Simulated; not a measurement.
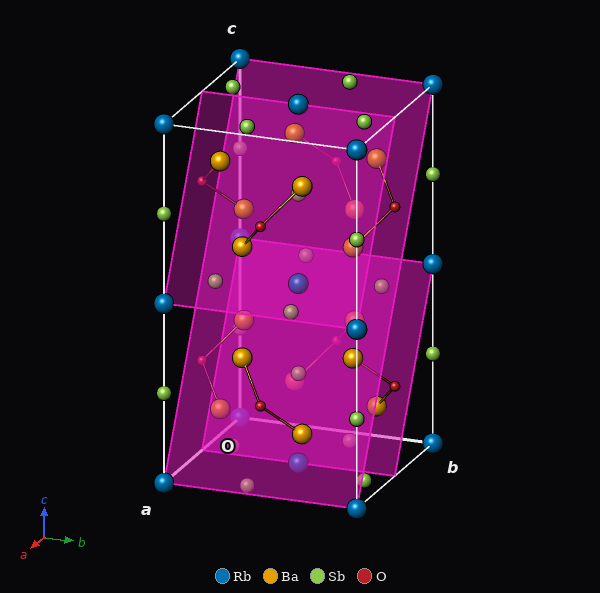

Every member of one family of equally spaced planes, hx + ky + lz = a whole number, that cuts the unit cell is shaded (one member passes through the origin O, touching the cell only at an edge or corner). Crystal: RbBa4Sb3O, the geometry relaxed with the program, DFT, PBE, plane waves, PAW. Symmetry computed with spglib at a tolerance of 0.002 Å; standard conventional cell.

a = 9.055 Å, b = 9.055 Å, c = 16.664 Å, α = 90.00°, β = 90.00°, γ = 90.00°.

**What are the Miller indices?**

(2 0 2); the opposite sign names the same planes. The member next to the origin meets the axes a at 1/2, b never, c at 1/2.

**What is the spacing?**

d = 3.978 Å.

**Which atoms of the cell lie in these planes (within 0.03 Å)?**

all 4 Rb, 8 of the 16 Ba.

The PBE relaxation behind this (18 atoms in its input) took 12 s (wall time) on one NVIDIA H100 GPU, with 4 threads of AMD EPYC 7R13 (Zen 3). The host was shared, and the program was a development build.
